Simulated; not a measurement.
# Geometry relaxation of TiAl12P12 (part 2 of 5)

The same run, continued: TiAl12P12 (slab, 25 atoms in the cell); DFT r2SCAN, scalar-relativistic, plane waves, PAW, spin-polarised; cutoff 500 eV, 6×6×1 k-mesh, Gaussian smearing of 0.05 eV, collinear spins. The structure derives from an entry of the Crystallography Open Database. The input holds or restrains some coordinates. Forces given for the steps count only the free coordinates. It belongs to a series of runs on one base structure; here: Ti put at a hollow P-Al site.

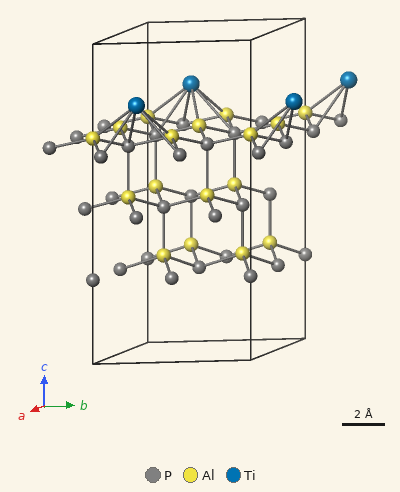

The geometry at step 1 of the log (ball-and-stick view of the cell of the calculation, with the vacuum cut short, seen slightly off an axis; bonded neighbours outside the cell are drawn too).

### Output, continued
```
SCF iter   1: F=—  HF=-18109.987592 eV  |F-HF|=—  |Δ(HF+E_count)|=         —  Δρ=1.63e-2 (↑1.63e-2 ↓1.48e-2)  dr2=6.60e1  dr2_τ=9.51e-2  dr2_m=1.66e-1  M=2.714 μB ∫|m|=2.718 μB  β_m=0.84  ethr=3.10e-3  p=0.000 e·Å  D=9.16e-8 V/Å  ΔV_dip=-0.00 eV  dr2_dipole=2.81e1  V_vac-E_F(+/−)=5.87/5.87 eV  ⟨swp⟩=9.9  Hψ=6757  notcnv=0  defer=52
Mixer restart at iter 1: flushing history
efield: sawtooth ramp at fractional position 0.9711 (placed from the atoms, in the widest stretch of the axis that holds none; the zero of the levels goes with the place), width 0.0400; the density the first Hamiltonian is built on has a dipole p = 0.000 e·Å; the dipole correction subtracts the counter field D = 9.16e-8 V/Å, which shifts the + side's vacuum level by -0.00 eV against the − side's; the planar-averaged density in the ramp window peaks in size at 1.9e-7 e/Å³
preconditioner: auto → LDOS  [metal: Δε(μ)=0.007 eV  Ē_g=8.564 eV  σ=0.050 eV  W_gap=0.08  n_scr=134 (ndim 8)  ℏωp=10.1 eV  f_vac=0.532  D(μ)=13.46/eV (n_scr^D=52)]
spin=Collinear: LDOS preconditioning applied to the charge; magnetization (m = ρ↑ − ρ↓) channel mixes plain (no charge-response kernel on spin).
SCF iter   2: F=—  HF=-18104.747941 eV  |F-HF|=—  |Δ(HF+E_count)|=    5.24e0  Δρ=1.06e-2 (↑1.06e-2 ↓1.02e-2)  dr2=2.91e1  dr2_τ=1.57e-2  dr2_m=4.33e-2  M=3.617 μB ∫|m|=3.628 μB  β_m=0.72  ethr=3.10e-3  p=0.597 e·Å  D=7.96e-2 V/Å  ΔV_dip=-2.08 eV  dr2_dipole=1.10e1  V_vac-E_F(+/−)=5.12/7.20 eV  ⟨swp⟩=3.0  Hψ=2075  notcnv=0  defer=261  κ⁻¹=1.0e0(r=1)
SCF iter   3: F=—  HF=-18109.081345 eV  |F-HF|=—  |Δ(HF+E_count)|=    4.33e0  Δρ=1.41e-2 (↑1.36e-2 ↓1.41e-2)  dr2=2.75e2  dr2_τ=5.33e-2  dr2_m=1.67e-1  M=3.631 μB ∫|m|=3.990 μB  β_m=1.00  ethr=3.10e-3  p=1.271 e·Å  D=1.69e-1 V/Å  ΔV_dip=-4.42 eV  dr2_dipole=1.31e2  V_vac-E_F(+/−)=2.86/7.28 eV  ⟨swp⟩=3.7  Hψ=2283  notcnv=0  defer=248  κ⁻¹=5.1e-3(r=2)
SCF iter   4: F=—  HF=-18104.175424 eV  |F-HF|=—  |Δ(HF+E_count)|=    4.91e0  Δρ=7.29e-3 (↑7.29e-3 ↓6.80e-3)  dr2=1.59e1  dr2_τ=6.69e-3  dr2_m=1.46e-2  M=3.953 μB ∫|m|=4.019 μB  β_m=1.00  ethr=3.10e-3  p=0.681 e·Å  D=9.08e-2 V/Å  ΔV_dip=-2.37 eV  dr2_dipole=6.50e0  V_vac-E_F(+/−)=4.72/7.09 eV  ⟨swp⟩=4.0  Hψ=2070  notcnv=0  defer=240  κ⁻¹=4.1e-4(r=3)
SCF iter   5: F=—  HF=-18103.594473 eV  |F-HF|=—  |Δ(HF+E_count)|=   5.81e-1  Δρ=4.20e-3 (↑3.11e-3 ↓4.20e-3)  dr2=1.50e0  dr2_τ=5.88e-3  dr2_m=1.08e-1  M=3.816 μB ∫|m|=4.906 μB  β_m=1.00  ethr=3.10e-3  p=0.882 e·Å  D=1.18e-1 V/Å  ΔV_dip=-3.07 eV  dr2_dipole=4.30e-1  V_vac-E_F(+/−)=3.51/6.58 eV  ⟨swp⟩=4.1  Hψ=2281  notcnv=0  defer=257  κ⁻¹=5.2e-5(r=4)
SCF iter   6: F=—  HF=-18104.079626 eV  |F-HF|=—  |Δ(HF+E_count)|=   4.85e-1  Δρ=5.50e-3 (↑1.63e-3 ↓5.50e-3)  dr2=8.22e0  dr2_τ=7.39e-2  dr2_m=9.89e-2  M=3.901 μB ∫|m|=5.850 μB  β_m=1.00  ethr=1.39e-3  p=0.904 e·Å  D=1.21e-1 V/Å  ΔV_dip=-3.15 eV  dr2_dipole=3.86e0  V_vac-E_F(+/−)=3.43/6.58 eV  ⟨swp⟩=2.5  Hψ=1276  notcnv=0  defer=256  κ⁻¹=3.5e-5(r=5)
SCF iter   7: F=—  HF=-18104.105580 eV  |F-HF|=—  |Δ(HF+E_count)|=         —  Δρ=5.59e-3 (↑1.86e-3 ↓5.59e-3)  dr2=8.22e0  dr2_τ=2.41e-2  dr2_m=1.12e-1  M=3.894 μB ∫|m|=5.772 μB  β_m=1.00  ethr=1.39e-3  p=0.914 e·Å  D=1.22e-1 V/Å  ΔV_dip=-3.18 eV  dr2_dipole=3.92e0  V_vac-E_F(+/−)=3.40/6.58 eV  ⟨swp⟩=1.9  Hψ=1206  notcnv=0  defer=251  κ⁻¹=3.5e-5(r=5)
SCF iter   8: F=—  HF=-18104.139518 eV  |F-HF|=—  |Δ(HF+E_count)|=   3.39e-2  Δρ=5.51e-3 (↑1.61e-3 ↓5.51e-3)  dr2=8.76e0  dr2_τ=3.73e-3  dr2_m=1.01e-1  M=3.921 μB ∫|m|=5.879 μB  β_m=1.00  ethr=1.39e-3  p=0.919 e·Å  D=1.22e-1 V/Å  ΔV_dip=-3.20 eV  dr2_dipole=4.28e0  V_vac-E_F(+/−)=3.36/6.56 eV  ⟨swp⟩=2.0  Hψ=1182  notcnv=0  defer=251  κ⁻¹=8.8e-6(r=6)
SCF iter   9: F=—  HF=-18104.298337 eV  |F-HF|=—  |Δ(HF+E_count)|=   1.59e-1  Δρ=5.12e-3 (↑1.34e-3 ↓5.12e-3)  dr2=1.06e1  dr2_τ=3.15e-3  dr2_m=7.21e-2  M=4.000 μB ∫|m|=6.467 μB  β_m=1.00  ethr=1.39e-3  p=0.899 e·Å  D=1.20e-1 V/Å  ΔV_dip=-3.13 eV  dr2_dipole=5.46e0  V_vac-E_F(+/−)=3.32/6.45 eV  ⟨swp⟩=2.6  Hψ=1235  notcnv=0  defer=251  κ⁻¹=5.3e-6(r=7)
SCF iter  10: F=—  HF=-18104.403694 eV  |F-HF|=—  |Δ(HF+E_count)|=   1.05e-1  Δρ=4.16e-3 (↑1.82e-3 ↓4.16e-3)  dr2=1.17e1  dr2_τ=2.94e-3  dr2_m=2.97e-2  M=4.000 μB ∫|m|=7.205 μB  β_m=1.00  ethr=1.39e-3  p=0.835 e·Å  D=1.11e-1 V/Å  ΔV_dip=-2.90 eV  dr2_dipole=6.20e0  V_vac-E_F(+/−)=3.33/6.23 eV  ⟨swp⟩=4.0  Hψ=1912  notcnv=0  defer=248  κ⁻¹=3.9e-6(r=8)
SCF iter  11: F=—  HF=-18104.186108 eV  |F-HF|=—  |Δ(HF+E_count)|=   2.18e-1  Δρ=3.34e-3 (↑1.36e-3 ↓3.34e-3)  dr2=7.86e0  dr2_τ=1.79e-3  dr2_m=1.97e-2  M=4.000 μB ∫|m|=7.205 μB  β_m=1.00  ethr=1.39e-3  p=0.754 e·Å  D=1.01e-1 V/Å  ΔV_dip=-2.63 eV  dr2_dipole=4.13e0  V_vac-E_F(+/−)=3.48/6.10 eV  ⟨swp⟩=2.4  Hψ=1257  notcnv=0  defer=248  κ⁻¹=3.4e-6(r=8)
SCF iter  12: F=—  HF=-18103.917536 eV  |F-HF|=—  |Δ(HF+E_count)|=   2.69e-1  Δρ=1.33e-3 (↑1.26e-3 ↓1.33e-3)  dr2=1.29e0  dr2_τ=5.06e-4  dr2_m=8.12e-3  M=4.000 μB ∫|m|=6.724 μB  β_m=1.00  ethr=1.39e-3  p=0.598 e·Å  D=7.97e-2 V/Å  ΔV_dip=-2.08 eV  dr2_dipole=6.15e-1  V_vac-E_F(+/−)=3.70/5.79 eV  ⟨swp⟩=2.3  Hψ=1338  notcnv=0  defer=253  κ⁻¹=6.9e-6(r=8)
SCF iter  13: F=—  HF=-18103.942518 eV  |F-HF|=—  |Δ(HF+E_count)|=   2.50e-2  Δρ=1.18e-3 (↑1.18e-3 ↓1.03e-3)  dr2=4.81e-1  dr2_τ=3.54e-4  dr2_m=8.17e-3  M=4.000 μB ∫|m|=6.488 μB  β_m=1.00  ethr=1.20e-3  p=0.595 e·Å  D=7.94e-2 V/Å  ΔV_dip=-2.07 eV  dr2_dipole=2.20e-1  V_vac-E_F(+/−)=3.71/5.79 eV  ⟨swp⟩=2.2  Hψ=1241  notcnv=0  defer=253  κ⁻¹=1.0e-4(r=8)
SCF iter  14: F=—  HF=-18104.033220 eV  |F-HF|=—  |Δ(HF+E_count)|=   9.07e-2  Δρ=2.14e-3 (↑4.32e-4 ↓2.14e-3)  dr2=1.08e0  dr2_τ=3.91e-4  dr2_m=1.29e-2  M=4.000 μB ∫|m|=5.687 μB  β_m=1.00  ethr=4.45e-4  p=0.611 e·Å  D=8.14e-2 V/Å  ΔV_dip=-2.13 eV  dr2_dipole=5.39e-1  V_vac-E_F(+/−)=3.75/5.88 eV  ⟨swp⟩=3.1  Hψ=1638  notcnv=0  defer=253  κ⁻¹=1.2e-4(r=8)
SCF iter  15: F=—  HF=-18104.010004 eV  |F-HF|=—  |Δ(HF+E_count)|=   2.32e-2  Δρ=9.67e-4 (↑3.72e-4 ↓9.67e-4)  dr2=3.68e-2  dr2_τ=9.13e-5  dr2_m=3.02e-3  M=4.000 μB ∫|m|=6.014 μB  β_m=1.00  ethr=4.45e-4  p=0.644 e·Å  D=8.58e-2 V/Å  ΔV_dip=-2.24 eV  dr2_dipole=1.26e-3  V_vac-E_F(+/−)=3.68/5.92 eV  ⟨swp⟩=2.1  Hψ=1199  notcnv=0  defer=253  κ⁻¹=1.2e-4(r=8)
SCF iter  16: F=—  HF=-18104.021181 eV  |F-HF|=—  |Δ(HF+E_count)|=         —  Δρ=1.18e-3 (↑3.26e-4 ↓1.18e-3)  dr2=1.47e-1  dr2_τ=1.04e-4  dr2_m=5.09e-3  M=4.000 μB ∫|m|=5.923 μB  β_m=1.00  ethr=3.41e-5  p=0.625 e·Å  D=8.33e-2 V/Å  ΔV_dip=-2.18 eV  dr2_dipole=6.34e-2  V_vac-E_F(+/−)=3.68/5.86 eV  ⟨swp⟩=2.6  Hψ=1521  notcnv=0  defer=249  κ⁻¹=1.2e-4(r=8)
SCF iter  17: F=—  HF=-18104.029878 eV  |F-HF|=—  |Δ(HF+E_count)|=   8.70e-3  Δρ=1.24e-3 (↑2.77e-4 ↓1.24e-3)  dr2=2.43e-1  dr2_τ=1.16e-4  dr2_m=5.05e-3  M=4.000 μB ∫|m|=5.844 μB  β_m=1.00  ethr=3.41e-5  p=0.626 e·Å  D=8.35e-2 V/Å  ΔV_dip=-2.18 eV  dr2_dipole=1.14e-1  V_vac-E_F(+/−)=3.67/5.85 eV  ⟨swp⟩=1.9  Hψ=1223  notcnv=0  defer=248  κ⁻¹=2.4e-5(r=8)
SCF iter  18: F=—  HF=-18104.024889 eV  |F-HF|=—  |Δ(HF+E_count)|=   4.99e-3  Δρ=3.35e-4 (↑2.34e-4 ↓3.35e-4)  dr2=1.63e-2  dr2_τ=1.54e-5  dr2_m=4.35e-4  M=4.000 μB ∫|m|=5.817 μB  β_m=1.00  ethr=3.41e-5  p=0.667 e·Å  D=8.88e-2 V/Å  ΔV_dip=-2.32 eV  dr2_dipole=6.82e-3  V_vac-E_F(+/−)=3.61/5.93 eV  ⟨swp⟩=2.7  Hψ=1900  notcnv=0  defer=251  κ⁻¹=1.0e-5(r=8)
SCF iter  19: F=—  HF=-18104.027076 eV  |F-HF|=—  |Δ(HF+E_count)|=   2.19e-3  Δρ=4.60e-4 (↑1.26e-4 ↓4.60e-4)  dr2=5.58e-2  dr2_τ=2.49e-5  dr2_m=8.57e-4  M=4.000 μB ∫|m|=5.929 μB  β_m=1.00  ethr=1.51e-5  p=0.687 e·Å  D=9.15e-2 V/Å  ΔV_dip=-2.39 eV  dr2_dipole=2.85e-2  V_vac-E_F(+/−)=3.58/5.97 eV  ⟨swp⟩=1.8  Hψ=1270  notcnv=0  defer=251  κ⁻¹=6.3e-6(r=8)
SCF iter  20: F=—  HF=-18104.028444 eV  |F-HF|=—  |Δ(HF+E_count)|=   1.37e-3  Δρ=3.40e-4 (↑7.33e-5 ↓3.40e-4)  dr2=3.31e-2  dr2_τ=1.25e-5  dr2_m=4.34e-4  M=4.000 μB ∫|m|=5.904 μB  β_m=1.00  ethr=1.51e-5  p=0.684 e·Å  D=9.12e-2 V/Å  ΔV_dip=-2.38 eV  dr2_dipole=1.75e-2  V_vac-E_F(+/−)=3.58/5.96 eV  ⟨swp⟩=1.9  Hψ=1267  notcnv=0  defer=251  κ⁻¹=3.2e-6(r=8)
SCF iter  21: F=—  HF=-18104.027641 eV  |F-HF|=—  |Δ(HF+E_count)|=   8.03e-4  Δρ=4.82e-5 (↑4.82e-5 ↓4.78e-5)  dr2=2.55e-4  dr2_τ=6.66e-7  dr2_m=1.28e-5  M=4.000 μB ∫|m|=5.852 μB  β_m=1.00  ethr=1.51e-5  p=0.670 e·Å  D=8.94e-2 V/Å  ΔV_dip=-2.33 eV  dr2_dipole=1.25e-4  V_vac-E_F(+/−)=3.59/5.92 eV  ⟨swp⟩=1.7  Hψ=1192  notcnv=0  defer=251  κ⁻¹=2.7e-6(r=8)
SCF iter  22: F=—  HF=-18104.027708 eV  |F-HF|=—  |Δ(HF+E_count)|=   6.71e-5  Δρ=3.74e-5 (↑2.59e-5 ↓3.74e-5)  dr2=3.18e-4  dr2_τ=2.68e-7  dr2_m=5.02e-6  M=4.000 μB ∫|m|=5.864 μB  β_m=1.00  ethr=2.36e-7  p=0.669 e·Å  D=8.91e-2 V/Å  ΔV_dip=-2.33 eV  dr2_dipole=1.67e-4  V_vac-E_F(+/−)=3.59/5.92 eV  ⟨swp⟩=3.0  Hψ=1927  notcnv=0  defer=252  κ⁻¹=1.4e-6(r=8)
SCF iter  23: F=—  HF=-18104.027722 eV  |F-HF|=—  |Δ(HF+E_count)|=   1.35e-5  Δρ=1.67e-5 (↑1.38e-5 ↓1.67e-5)  dr2=6.30e-5  dr2_τ=1.08e-7  dr2_m=1.03e-6  M=4.000 μB ∫|m|=5.866 μB  β_m=1.00  ethr=2.36e-7  p=0.667 e·Å  D=8.89e-2 V/Å  ΔV_dip=-2.32 eV  dr2_dipole=3.51e-5  V_vac-E_F(+/−)=3.59/5.91 eV  ⟨swp⟩=2.1  Hψ=1424  notcnv=0  defer=252  κ⁻¹=4.0e-6(r=8)
SCF iter  24: F=—  HF=-18104.027739 eV  |F-HF|=—  |Δ(HF+E_count)|=   1.79e-5  Δρ=3.14e-5 (↑6.01e-6 ↓3.14e-5)  dr2=1.84e-4  dr2_τ=1.20e-7  dr2_m=3.21e-6  M=4.000 μB ∫|m|=5.868 μB  β_m=1.00  ethr=5.84e-8  p=0.666 e·Å  D=8.88e-2 V/Å  ΔV_dip=-2.32 eV  dr2_dipole=8.68e-5  V_vac-E_F(+/−)=3.59/5.91 eV  ⟨swp⟩=2.0  Hψ=1255  notcnv=0  defer=253  κ⁻¹=3.1e-6(r=8)
SCF iter  25: F=—  HF=-18104.027741 eV  |F-HF|=—  |Δ(HF+E_count)|=   1.94e-6  Δρ=2.66e-5 (↑5.84e-6 ↓2.66e-5)  dr2=1.36e-4  dr2_τ=7.97e-8  dr2_m=2.11e-6  M=4.000 μB ∫|m|=5.867 μB  β_m=1.00  ethr=5.84e-8  p=0.666 e·Å  D=8.88e-2 V/Å  ΔV_dip=-2.32 eV  dr2_dipole=6.32e-5  V_vac-E_F(+/−)=3.59/5.91 eV  ⟨swp⟩=2.0  Hψ=1548  notcnv=0  defer=253  κ⁻¹=3.4e-7(r=8)
SCF iter  26: F=-18104.027739 eV  HF=-18104.027739 eV  |F-HF|=3.47e-7  |Δ(HF+E_count)|=   2.37e-6  Δρ=9.75e-6 (↑6.30e-6 ↓9.75e-6)  dr2=6.34e-6  dr2_τ=1.63e-8  dr2_m=1.44e-7  M=4.000 μB ∫|m|=5.864 μB  ethr=2.08e-8  p=0.665 e·Å  D=8.87e-2 V/Å  ΔV_dip=-2.32 eV  dr2_dipole=1.48e-7  V_vac-E_F(+/−)=3.59/5.91 eV  ⟨swp⟩=38.5  Hψ=16328  notcnv=0
SCF 1 converged in 26 iterations: F = -18104.027739 eV  dr2 = 6.34e-6
  greatest PAW one-centre occupation: 1.003 electrons in one spin orbital (limit 2), on the Ti atom at site 24 (counted from 0), in its partial waves of l = 1
relax step   1: F+E_penalty+E_count = -18104.02773870 eV  Δ(F+E_penalty+E_count) = +0.000e0 eV  max|allowed force component| = 8.234e-1 eV/Å  Δτ_max = 0.0000 Å  (26 SCF iters, dr2 threshold 2.25e-5 eV, accepted)
Initial density: handed on by an earlier stage of this run
Starting moments: Σ|m| = 2 μB on 1 of 25 sites; this step starts from the density that it was given
Initial wavefunctions: those handed on with the density
iter 1 solved again at ethr=8.00e-4 eV; its pass at ethr=3.10e-3 eV (dr2=8.64e-1 eV) is discarded
```

Cost: the r2SCAN relaxation behind this (25 atoms in its input) took 26 min of wall time on 4 threads of Intel Xeon at 2.7 GHz, with a peak memory of 6.2 GiB. The command was `dft run input.yaml --threads 4 --pin off --max-ram 10240MiB --backend cpu --events-out ev --progress --plain --runs-dir out`. The host was shared, and the program was a development build.
